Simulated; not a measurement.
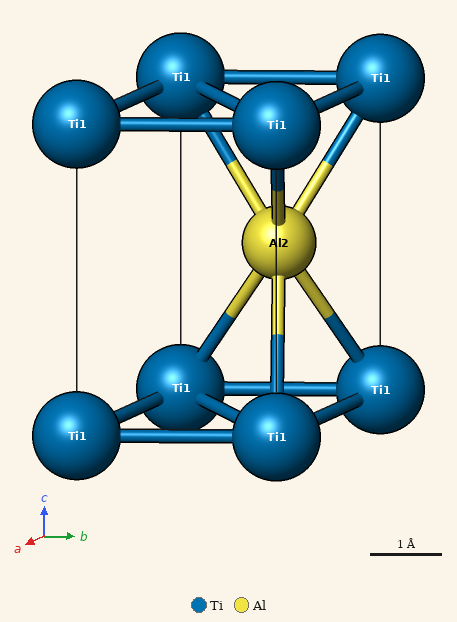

Fig. 1: The structure as given in the input (ball-and-stick view of the cell of the calculation, seen at an oblique angle; atoms are numbered from 1 in the order of the input). Near neighbours in the crystal (not all of them lie inside the picture): Ti has 6 Al at 2.75 to 2.92 Å and 6 Ti at 2.85 Å; Al has 6 Al at 2.85 Å and 6 Ti at 2.75 to 2.92 Å.

Single-point calculation, with input and output: TiAl

System: TiAl (P3m1, 2 atoms in the cell).
Method: DFT, PBEsol, plane waves, PAW, no spin polarisation.

The structure derives from a Materials Project entry. Some settings of this run were made unusual or wrong on purpose. Figures and captions count atoms from 1; the log counts them from 0 in places.

**Input**
```yaml
crystal:
  lattice:
    - [2.8478212843, 0.0, 0.0]
    - [-1.4239106421, 2.4662855776, 0.0]
    - [0.0, 0.0, 4.6199447408]
  atoms:
    - { symbol: Ti, position: [0.0, 0.0, -0.0216452805] }
    - { symbol: Al, position: [0.3333333333, 0.6666666667, 0.5] }
basis:
  ecutwfc: 420
kpoints:
  mp_grid: { grid: [24, 24, 14] }
hamiltonian:
  xc: pbesol
scf:
  occupations: { method: gaussian, width: 0.15 }
  convergence: { dr2_threshold: 1.0e-16 }
  max_iter: 75
output:
  forces: true
  eigenvalues: true
  stress: true
```

Launched with:
```bash
dft run input.yaml --threads 1 --pin off --max-ram 2560MiB --backend cpu --events-out ev --progress --plain --runs-dir out
```

**The program's output**
```
Engine: dft, aarch64-unknown-linux-gnu
Pseudopotentials: kind: paw
Pseudopotential: Ti, paw, valence charge 12, recommended cutoff 420 eV (normal), Ti.paw
Pseudopotential: Al, paw, valence charge 3, recommended cutoff 420 eV (normal), Al.paw
Functional definition: PBEsol
  exchange = pbesol_x
  correlation = pbesol_c
Crystal: 2 atoms, lattice volume = 32.448 Å³
Basis set: ecut = 420 eV, 627 PW (Γ), exchange–correlation on 40×40×64 points (8 copies of the dense FFT grid, shifted against one another)
Bands: 12, of which v1, the nominal top of the filled ones, is band 8 counted from 1 (7 counted from 0)
Symmetry: 6 space group operations
Space group: P3m1 (ITA 156), of the structure as read, at distance tolerance 3.2e-5 Å
k-points: 776 of 8064 (time reversal used)
Non-local potential: Ti, projectors of the file, l = 0: 3, l = 1: 2, l = 2: 3, l = 3: 1
Non-local potential: Al, projectors of the file, l = 0: 2, l = 1: 2, l = 2: 1
PAW form: soft (Blöchl's): semilocal exchange-correlation on the pseudo side does not see the compensation charge
PAW frozen core: Ti, regenerated for the run's functional, and the local potential with it (the file was generated under x = pbe(κ = 0.804, μ = 0.2195149727645171), c = pbe(β = 0.06672455060314922))
PAW frozen core: Al, regenerated for the run's functional, and the local potential with it (the file was generated under x = pbe(κ = 0.804, μ = 0.2195149727645171), c = pbe(β = 0.06672455060314922))
PAW one-centre angular grid: Ti, 590 points (default); XC on 64 Gauss nodes
PAW one-centre angular grid: Al, 110 points (default); XC on 64 Gauss nodes
Initial density: superposition of atomic densities (neutral atoms: chi_scale 0, normalization atom), corrected by the library's trained network
Initial wavefunctions: pseudopotential atomic-orbital guess
Functional: x = pbesol(κ = 0.804, μ = 0.12345679012345678), c = pbesol(β = 0.046)
SCF iter   1: F=—  HF=-2998.933099 eV  |F-HF|=—  |Δ(HF+E_count)|=         —  Δρ=9.31e-3  dr2=3.93e-2  ethr=1.77e-3  ⟨swp⟩=5.0  Hψ=46786  notcnv=0
preconditioner: auto → none  [metal: Δε(μ)=0.001 eV  Ē_g=5.258 eV  σ=0.150 eV  W_gap=0.00  n_scr=2 (ndim 8)  ℏωp=17.2 eV  f_vac=0.000  D(μ)=2.58/eV (n_scr^D=34)  sad-step TF]
SCF iter   2: F=—  HF=-2998.928402 eV  |F-HF|=—  |Δ(HF+E_count)|=   4.70e-3  Δρ=5.71e-3  dr2=1.81e-2  ethr=2.62e-4  ⟨swp⟩=1.0  Hψ=15520  notcnv=0
SCF iter   3: F=—  HF=-2998.925384 eV  |F-HF|=—  |Δ(HF+E_count)|=   3.02e-3  Δρ=1.07e-3  dr2=8.32e-4  ethr=1.20e-4  ⟨swp⟩=2.0  Hψ=10485  notcnv=0
SCF iter   4: F=—  HF=-2998.925173 eV  |F-HF|=—  |Δ(HF+E_count)|=   2.10e-4  Δρ=2.71e-4  dr2=1.31e-5  ethr=5.55e-6  ⟨swp⟩=2.2  Hψ=12386  notcnv=0
SCF iter   5: F=—  HF=-2998.925159 eV  |F-HF|=—  |Δ(HF+E_count)|=   1.45e-5  Δρ=5.53e-5  dr2=2.74e-6  ethr=8.74e-8  ⟨swp⟩=2.2  Hψ=14107  notcnv=0
SCF iter   6: F=—  HF=-2998.925157 eV  |F-HF|=—  |Δ(HF+E_count)|=   1.19e-6  Δρ=2.09e-5  dr2=1.65e-7  ethr=1.82e-8  ⟨swp⟩=2.0  Hψ=11809  notcnv=0
SCF iter   7: F=—  HF=-2998.925157 eV  |F-HF|=—  |Δ(HF+E_count)|=   1.49e-7  Δρ=5.31e-6  dr2=6.00e-9  ethr=1.10e-9  ⟨swp⟩=2.1  Hψ=11339  notcnv=0
SCF iter   8: F=—  HF=-2998.925157 eV  |F-HF|=—  |Δ(HF+E_count)|=   1.60e-9  Δρ=6.86e-7  dr2=7.86e-11  ethr=4.00e-11  ⟨swp⟩=1.8  Hψ=10944  notcnv=0
SCF iter   9: F=—  HF=-2998.925157 eV  |F-HF|=—  |Δ(HF+E_count)|=  1.18e-11  Δρ=5.72e-8  dr2=5.69e-13  ethr=5.24e-13 (applied; sched 1.00e-12)  ⟨swp⟩=2.4  Hψ=13000  notcnv=0
SCF iter  10: F=—  HF=-2998.925157 eV  |F-HF|=—  |Δ(HF+E_count)|=  4.55e-13  Δρ=9.50e-9  dr2=1.46e-14  ethr=3.79e-15 (applied; sched 1.00e-12)  ⟨swp⟩=2.3  Hψ=14375  notcnv=0  defer=105
SCF iter  11: F=—  HF=-2998.925157 eV  |F-HF|=—  |Δ(HF+E_count)|=  4.55e-13  Δρ=2.21e-9  dr2=8.16e-16  ethr=9.72e-17 (applied; sched 1.00e-12)  ⟨swp⟩=2.0  Hψ=14366  notcnv=0  defer=105
SCF iter  12: F=-2998.925157 eV  HF=-2998.925157 eV  |F-HF|=4.55e-13  |Δ(HF+E_count)|=  9.09e-13  Δρ=2.60e-10  dr2=1.25e-17  ethr=1.00e-12  ⟨swp⟩=2.5  Hψ=19821  notcnv=0
SCF 1 converged in 12 iterations: F = -2998.925157 eV  dr2 = 1.25e-17
  greatest PAW one-centre occupation: 0.999 electrons in one spin orbital (limit 2), on the Ti atom at site 0 (counted from 0), in its partial waves of l = 0
```

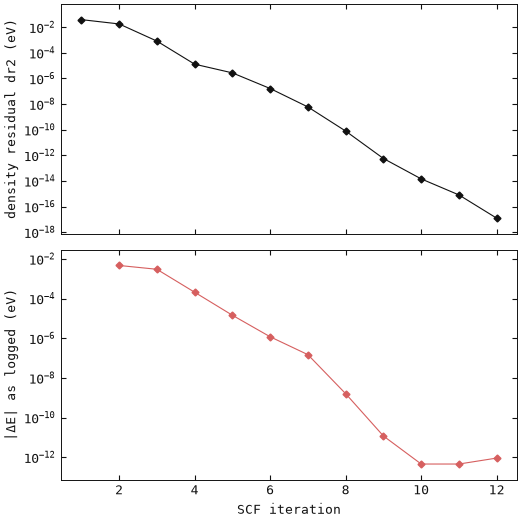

Fig. 2: Convergence of the self-consistent field: density residual dr2 and size of the energy change against the SCF iteration. The residual falls at every step.

```
SCF converged after 12 iterations
Free energy (F): -2998.925157 eV
Harris-Foulkes:  -2998.925157 eV  (|F-HF|=4.55e-13)
Internal energy: -2998.895582 eV  (E = F + TS)
E sigma→0 (E₀):  -2998.910370 eV
Entropy (-TS):   -0.029576 eV (-14.788 meV/atom)
Fermi energy:    10.692281 eV
--- Per-component energies (eV) ---
  E_band       = -164.662810
  E_kinetic    = 296.419393
  E_local      = -1144.193489  (includes V_loc(G=0)·N_el)
  E_nonlocal   = 20.075926
  E_hartree    = 494.410091
  E_xc         = -136.662768
  E_vxc        = -151.382133  (∫ρ·V_xc dr)
  E_paw        = -1477.501441  (= ΣΔE_a)
  E_vpaw       = -174.402801  (= ΣTr[D̂ρ^β])
  E_aug_tail   = 0.000112  (compensation charges beyond the density's cutoff)
  E_ewald      = -1051.601930
  E_core_change = 0.158523  (= ΣΔE_core)
  E_smearing   = -0.029576  (= −TS)
  E_closure    = 0.000000  (closes the sum)
  Σ components = -2998.925157   (vs F -2998.925157, Δ=0.00e0)
--- Forces (eV/Å), atoms counted from 1 ---
  atom   1  Ti    -0.00000000     0.00000000     0.74796875
  atom   2  Al     0.00000000     0.00000000    -0.74796862
  max |Σ_I F_I| component: 1.34e-7 eV/Å
--- Stress (GPa, compression-positive) ---
        0.428508      -0.000000      -0.000000
       -0.000000       0.428508      -0.000000
        0.000000      -0.000000       0.745211
  P = ⅓ Tr σ = 0.5341 GPa (5.341 kbar)
--- Band table (eV; the first three rows and the last of 776) ---
  k-point 0: bands = ["-45.5024", "-21.9436", "-21.4969", "-21.4969", "1.6668", "8.3570", "8.9407", "11.9943", "11.9943", "13.5279", "13.5279", "14.7956"]
  k-point 1: bands = ["-45.5024", "-21.9438", "-21.4969", "-21.4969", "1.7001", "8.0193", "9.2072", "11.9950", "11.9950", "13.5237", "13.5237", "14.9060"]
  k-point 2: bands = ["-45.5024", "-21.9446", "-21.4969", "-21.4969", "1.7977", "7.4625", "9.5614", "11.9968", "11.9968", "13.5122", "13.5122", "15.2238"]
  k-point 775: bands = ["-45.3832", "-21.9350", "-21.9313", "-21.8289", "8.6078", "8.6912", "9.9950", "10.0816", "10.7008", "12.0072", "14.0968", "15.3333"]
```

**Outcome**

```tsv
quantity	value
outcome	converged
space group (tolerance 0.01 Å)	P3m1 (156)
electrons treated	15
free energy	−2998.9252 eV
Fermi energy	10.692 eV
gap on the k-point mesh	none (metallic)
pressure	0.53 GPa
largest force (length of the vector)	0.748 eV/Å
hardware	1 thread of Arm Neoverse V2, 24 GiB of memory available, shared host
wall time	28 s
peak memory	0.62 GiB
```

**Notes**

The input was spoiled on purpose: an extremely tight threshold (`scf.convergence.dr2_threshold`). The threshold was met all the same, at the cost of more iterations.
